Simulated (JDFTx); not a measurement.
## Geometry relaxation, with input and output: BePd (part 1 of 2)

BePd (2 atoms in the cell), computed with Kohn-Sham DFT of a periodic cell, r2SCAN, SG15-PBE-1.2, no spin polarisation (JDFTx 1.7.0 (patched build)).

The structure derives from an entry of the Crystallography Open Database.

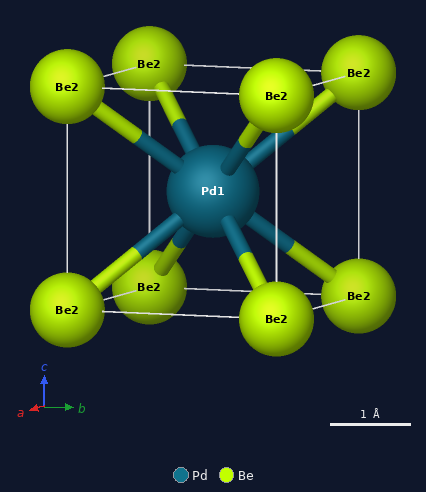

*The structure as given in the input (ball-and-stick view of the cell of the calculation, seen slightly off an axis; atoms are numbered from 1 in the order of the input). An atom can appear more than once, as a periodic image.*

## Input
```
include BePd.lattice
coords-type Lattice
include BePd.ionpos

ion-species pseudo/Pd.upf
ion-species pseudo/Be.upf
elec-cutoff 40 320
elec-ex-corr mgga-x-r2scan mgga-c-r2scan
kpoint-folding 4 4 4
elec-smearing Fermi 0.0018374661
elec-n-bands 17
electronic-SCF nIterations 100 energyDiffThreshold 1e-09
electronic-minimize nIterations 30 energyDiffThreshold 1e-7
forces-output-coords Cartesian
lattice-minimize nIterations 40 energyDiffThreshold 1e-6

dump-name run.$VAR
dump End Ecomponents EigStats BandEigs Kpoints Forces Stress
```

## File BePd.lattice
```
lattice \
    5.3157995886     0.0000000000     0.0000000000 \
    0.0000000000     5.3157995886     0.0000000000 \
    0.0000000000     0.0000000000     5.3157995886
```

## File BePd.ionpos
```
ion Pd     0.5000000000     0.5000000000     0.5000000000 1
ion Be     0.0000000000     0.0000000000     0.0000000000 1
```

Command:
```bash
jdftx -c 1 -i BePd.in -o BePd.out
```

## Log
```
*************** JDFTx 1.7.0 (patched build) ***************

Input parsed successfully to the following command list (including defaults):
[... the input with its defaults ...]

---------- Setting up symmetries ----------

Found 48 point-group symmetries of the bravais lattice
Found 48 space-group symmetries with basis
Applied RMS atom displacement 0 bohrs to make symmetries exact.

---------- Initializing the Grid ----------
R =
[       5.3158            0            0  ]
[            0       5.3158            0  ]
[            0            0       5.3158  ]
unit cell volume = 150.212
G =
[    1.18198          0          0  ]
[          0    1.18198          0  ]
[          0          0    1.18198  ]
Minimum fftbox size, Smin = [  44  44  44  ]
Chosen fftbox size, S = [  48  48  48  ]

---------- Initializing tighter grid for wavefunction operations ----------
R =
[       5.3158            0            0  ]
[            0       5.3158            0  ]
[            0            0       5.3158  ]
unit cell volume = 150.212
G =
[    1.18198          0          0  ]
[          0    1.18198          0  ]
[          0          0    1.18198  ]
Minimum fftbox size, Smin = [  32  32  32  ]
Chosen fftbox size, S = [  32  32  32  ]

---------- Exchange Correlation functional ----------
Initialized LibXC exchange functional 'Re-regularized SCAN exchange by Furness et al'
Initialized LibXC correlation functional 'Re-regularized SCAN correlation by Furness et al'

---------- Setting up pseudopotentials ----------
Width of ionic core gaussian charges (only for fluid interactions / plotting) set to 0

Reading pseudopotential file 'pseudo/Pd.upf':
  'Pd' pseudopotential, 'PBE' functional
  Generated using ONCVPSP code by D. R. Hamann
  18 valence electrons, 0 orbitals, 6 projectors, 602 radial grid points, with lMax = 2
  Core radius for overlap checks: 2.03 bohrs.

Reading pseudopotential file 'pseudo/Be.upf':
  'Be' pseudopotential, 'PBE' functional
  Generated using ONCVPSP code by D. R. Hamann
  4 valence electrons, 0 orbitals, 4 projectors, 602 radial grid points, with lMax = 1
  Core radius for overlap checks: 1.95 bohrs.

Initialized 2 species with 2 total atoms.

Folded 1 k-points by 4x4x4 to 64 k-points.

---------- Setting up k-points, bands, fillings ----------
Reduced to 10 k-points under symmetry.
Computing the number of bands and number of electrons
Calculating initial fillings.
nElectrons:  22.000000   nBands: 17   nStates: 10

----- Setting up reduced wavefunction bases (one per k-point) -----
average nbasis = 1816.391 , ideal nbasis = 1815.055

---------- Setting up ewald sum ----------
Optimum gaussian width for ewald sums = 1.889326 bohr.
Real space sum over 1331 unit cells with max indices [  5  5  5  ]
Reciprocal space sum over 2197 terms with max indices [  6  6  6  ]

---------- Allocating electronic variables ----------
Initializing wave functions:  (No orbitals for LCAO)  bandwidth-limited random numbers

--------- Lattice Minimization ---------

Setting the auxilliary hamiltonian equal to the subspace hamiltonian.

-------- Electronic minimization -----------
Will mix electronic and kinetic density at each iteration.
	FillingsUpdate:  mu: +1.582560140  nElectrons: 22.000000
	FillingsUpdate:  mu: -0.000000000  nElectrons: 22.000000
SCF: Cycle:  0   F: -132.512293634237636   dF: -4.284e+01   |Residual|: 1.402e+01   |deigs|: 2.825e+00
	FillingsUpdate:  mu: +0.348850967  nElectrons: 22.000000
SCF: Cycle:  1   F: -131.664175571242424   dF: +8.481e-01   |Residual|: 1.408e+01   |deigs|: 1.019e+00
	FillingsUpdate:  mu: +0.521230165  nElectrons: 22.000000
SCF: Cycle:  2   F: -135.955713690628983   dF: -4.292e+00   |Residual|: 7.771e+00   |deigs|: 7.480e-01
	FillingsUpdate:  mu: +0.945263286  nElectrons: 22.000000
SCF: Cycle:  3   F: -133.742310181768431   dF: +2.213e+00   |Residual|: 1.058e+01   |deigs|: 1.033e+00
	FillingsUpdate:  mu: +0.736348054  nElectrons: 22.000000
SCF: Cycle:  4   F: -139.502897853299743   dF: -5.761e+00   |Residual|: 4.977e+00   |deigs|: 3.169e-01
	FillingsUpdate:  mu: +0.695370170  nElectrons: 22.000000
SCF: Cycle:  5   F: -139.858068553270101   dF: -3.552e-01   |Residual|: 2.731e+00   |deigs|: 5.242e-02
	FillingsUpdate:  mu: +0.573552575  nElectrons: 22.000000
SCF: Cycle:  6   F: -139.646762100025853   dF: +2.113e-01   |Residual|: 2.467e+00   |deigs|: 2.082e-01
	FillingsUpdate:  mu: +0.606789088  nElectrons: 22.000000
SCF: Cycle:  7   F: -139.966555238880602   dF: -3.198e-01   |Residual|: 9.602e-01   |deigs|: 8.317e-02
	FillingsUpdate:  mu: +0.622416064  nElectrons: 22.000000
SCF: Cycle:  8   F: -140.040202822643778   dF: -7.365e-02   |Residual|: 1.897e-01   |deigs|: 3.610e-02
	FillingsUpdate:  mu: +0.660647721  nElectrons: 22.000000
SCF: Cycle:  9   F: -140.012938523926067   dF: +2.726e-02   |Residual|: 8.133e-01   |deigs|: 4.768e-02
	FillingsUpdate:  mu: +0.658971211  nElectrons: 22.000000
SCF: Cycle: 10   F: -140.015017835128219   dF: -2.079e-03   |Residual|: 8.034e-01   |deigs|: 1.695e-03
	FillingsUpdate:  mu: +0.639319676  nElectrons: 22.000000
SCF: Cycle: 11   F: -140.045459021583639   dF: -3.044e-02   |Residual|: 3.077e-01   |deigs|: 2.167e-02
	FillingsUpdate:  mu: +0.623329071  nElectrons: 22.000000
SCF: Cycle: 12   F: -140.043300721920417   dF: +2.158e-03   |Residual|: 3.407e-01   |deigs|: 2.355e-02
	FillingsUpdate:  mu: +0.622309363  nElectrons: 22.000000
SCF: Cycle: 13   F: -140.041180415135585   dF: +2.120e-03   |Residual|: 3.929e-01   |deigs|: 1.674e-03
	FillingsUpdate:  mu: +0.633471946  nElectrons: 22.000000
SCF: Cycle: 14   F: -140.050040986439342   dF: -8.861e-03   |Residual|: 4.481e-02   |deigs|: 1.704e-02
	FillingsUpdate:  mu: +0.637650114  nElectrons: 22.000000
SCF: Cycle: 15   F: -140.047623008605854   dF: +2.418e-03   |Residual|: 1.183e-01   |deigs|: 5.497e-03
	FillingsUpdate:  mu: +0.631341166  nElectrons: 22.000000
SCF: Cycle: 16   F: -140.050241904887571   dF: -2.619e-03   |Residual|: 7.875e-02   |deigs|: 8.591e-03
	FillingsUpdate:  mu: +0.629482473  nElectrons: 22.000000
SCF: Cycle: 17   F: -140.049740197779357   dF: +5.017e-04   |Residual|: 1.355e-01   |deigs|: 2.754e-03
	FillingsUpdate:  mu: +0.629094140  nElectrons: 22.000000
SCF: Cycle: 18   F: -140.049526500639729   dF: +2.137e-04   |Residual|: 1.531e-01   |deigs|: 6.060e-04
	FillingsUpdate:  mu: +0.629004107  nElectrons: 22.000000
SCF: Cycle: 19   F: -140.049476487035093   dF: +5.001e-05   |Residual|: 1.572e-01   |deigs|: 1.370e-04
	FillingsUpdate:  mu: +0.630372794  nElectrons: 22.000000
SCF: Cycle: 20   F: -140.050067219674190   dF: -5.907e-04   |Residual|: 8.570e-02   |deigs|: 2.203e-03
	FillingsUpdate:  mu: +0.631620461  nElectrons: 22.000000
SCF: Cycle: 21   F: -140.050274397660132   dF: -2.072e-04   |Residual|: 1.526e-02   |deigs|: 2.022e-03
	FillingsUpdate:  mu: +0.631605978  nElectrons: 22.000000
SCF: Cycle: 22   F: -140.050275550645949   dF: -1.153e-06   |Residual|: 1.029e-02   |deigs|: 7.218e-05
	FillingsUpdate:  mu: +0.631668456  nElectrons: 22.000000
SCF: Cycle: 23   F: -140.050277257731352   dF: -1.707e-06   |Residual|: 3.323e-03   |deigs|: 1.486e-04
	FillingsUpdate:  mu: +0.631700497  nElectrons: 22.000000
SCF: Cycle: 24   F: -140.050277555744259   dF: -2.980e-07   |Residual|: 1.735e-03   |deigs|: 4.413e-05
	FillingsUpdate:  mu: +0.631713265  nElectrons: 22.000000
SCF: Cycle: 25   F: -140.050277643270647   dF: -8.753e-08   |Residual|: 6.967e-04   |deigs|: 2.171e-05
	FillingsUpdate:  mu: +0.631727313  nElectrons: 22.000000
SCF: Cycle: 26   F: -140.050277665233352   dF: -2.196e-08   |Residual|: 1.218e-04   |deigs|: 2.023e-05
	FillingsUpdate:  mu: +0.631728092  nElectrons: 22.000000
SCF: Cycle: 27   F: -140.050277666880049   dF: -1.647e-09   |Residual|: 5.959e-05   |deigs|: 2.987e-06
	FillingsUpdate:  mu: +0.631727604  nElectrons: 22.000000
SCF: Cycle: 28   F: -140.050277667331699   dF: -4.516e-10   |Residual|: 3.349e-05   |deigs|: 9.635e-07
	FillingsUpdate:  mu: +0.631727379  nElectrons: 22.000000
SCF: Cycle: 29   F: -140.050277667456356   dF: -1.247e-10   |Residual|: 2.332e-05   |deigs|: 4.666e-07
SCF: Converged (|Delta E|<1.000000e-09 for 2 iters).

Setting wave functions to eigenvectors of Hamiltonian
# Lattice vectors:
R =
[       5.3158            0            0  ]
[            0       5.3158            0  ]
[            0            0       5.3158  ]
unit cell volume = 150.212

# Strain tensor in Cartesian coordinates:
[            0            0            0  ]
[            0            0            0  ]
[            0            0            0  ]

# Stress tensor in Cartesian coordinates [Eh/a0^3]:
[ -1.38601e-05            0            0  ]
[            0 -1.38601e-05            0  ]
[            0            0 -1.38601e-05  ]

# Ionic positions in lattice coordinates:
ion Pd   0.500000000000000   0.500000000000000   0.500000000000000 1
ion Be   0.000000000000000   0.000000000000000   0.000000000000000 1

# Forces in Cartesian coordinates:
force Pd   0.000000000000000   0.000000000000000  -0.000000000000000 1
force Be  -0.000000000000000   0.000000000000000  -0.000000000000000 1

# Energy components:
   Eewald =     -101.5990073275051628
       EH =       30.2040702200150548
     Eloc =      -92.6493829211837010
      Enl =      -10.1319424676727294
      Exc =      -14.5624714784355422
       KE =       48.6894030615157050
-------------------------------------
     Etot =     -140.0493309132663740
       TS =        0.0009467541899712
-------------------------------------
        F =     -140.0502776674563563

LatticeMinimize: Iter:   0  F: -140.050277667456356  |grad|_K:  6.784e-04

-------- Electronic minimization -----------
Will mix electronic and kinetic density at each iteration.
	FillingsUpdate:  mu: +0.631727379  nElectrons: 22.000000
	FillingsUpdate:  mu: +0.631377688  nElectrons: 22.000000
SCF: Cycle:  0   F: -140.050274889436793   dF: +2.234e-06   |Residual|: 7.467e-03   |deigs|: 6.210e-08
	FillingsUpdate:  mu: +0.631637984  nElectrons: 22.000000
SCF: Cycle:  1   F: -140.050277391498867   dF: -2.502e-06   |Residual|: 2.277e-03   |deigs|: 3.908e-04
	FillingsUpdate:  mu: +0.631541569  nElectrons: 22.000000
SCF: Cycle:  2   F: -140.050278095638930   dF: -7.041e-07   |Residual|: 7.528e-04   |deigs|: 1.372e-04
	FillingsUpdate:  mu: +0.631542791  nElectrons: 22.000000
SCF: Cycle:  3   F: -140.050278098952447   dF: -3.314e-09   |Residual|: 2.298e-04   |deigs|: 1.319e-05
	FillingsUpdate:  mu: +0.631546782  nElectrons: 22.000000
SCF: Cycle:  4   F: -140.050278101258101   dF: -2.306e-09   |Residual|: 6.320e-05   |deigs|: 6.039e-06
	FillingsUpdate:  mu: +0.631547992  nElectrons: 22.000000
SCF: Cycle:  5   F: -140.050278101327137   dF: -6.904e-11   |Residual|: 7.013e-05   |deigs|: 1.806e-06
	FillingsUpdate:  mu: +0.631547614  nElectrons: 22.000000
SCF: Cycle:  6   F: -140.050278101369884   dF: -4.275e-11   |Residual|: 9.276e-06   |deigs|: 1.328e-06
SCF: Converged (|Delta E|<1.000000e-09 for 2 iters).

Setting wave functions to eigenvectors of Hamiltonian
# Lattice vectors:
R =
[      5.31619            0            0  ]
[            0      5.31619            0  ]
[            0            0      5.31619  ]
unit cell volume = 150.246

# Strain tensor in Cartesian coordinates:
[  7.36775e-05            0            0  ]
[            0  7.36775e-05            0  ]
[            0            0  7.36775e-05  ]

# Stress tensor in Cartesian coordinates [Eh/a0^3]:
[ -1.24493e-05            0            0  ]
[            0 -1.24493e-05            0  ]
[            0            0 -1.24493e-05  ]

# Ionic positions in lattice coordinates:
ion Pd   0.500000000000000   0.500000000000000   0.500000000000000 1
ion Be   0.000000000000000   0.000000000000000   0.000000000000000 1

# Forces in Cartesian coordinates:
force Pd  -0.000000000000000  -0.000000000000000   0.000000000000000 1
force Be  -0.000000000000000   0.000000000000000   0.000000000000000 1

# Energy components:
   Eewald =     -101.5915223176044861
       EH =       30.2082948282759887
     Eloc =      -92.6609348157307693
      Enl =      -10.1319384606754106
      Exc =      -14.5623402632436640
       KE =       48.6891098252127961
-------------------------------------
     Etot =     -140.0493312037655471
       TS =        0.0009468976043289
-------------------------------------
        F =     -140.0502781013698836

LatticeMinimize: Iter:   1  F: -140.050278101369884  |grad|_K:  6.094e-04  alpha:  1.000e+00  linmin: -1.000e+00
```
